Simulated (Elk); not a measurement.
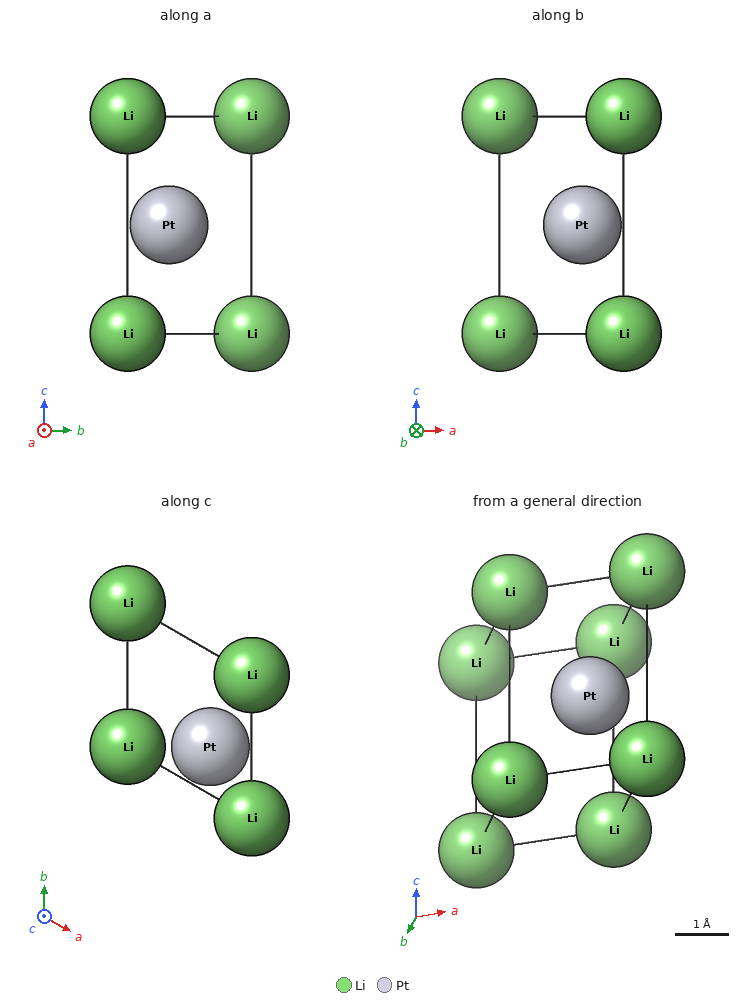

Crystal structure, spheres-only style, seen along the a axis, along the b axis, along the c axis and from a general direction. The edges of the conventional unit cell are marked.

**What is the chemical formula?**

LiPt. The cell holds 1 Li, 1 Pt, counting shared atoms by their share.

**To which lattice type does it belong?**

Primitive hexagonal.

**Identify the space group.**

P-6m2 (No. 187), with Li on 1a and Pt on 1f.

It derives from a structure listed in the Materials Project. Earlier steps of the study may have refined or changed the cell and positions. It was run through Elk as a DFT input.

The Elk run behind this (2 atoms in its input) needed 3.1 min of wall time on one thread (processor not recorded).
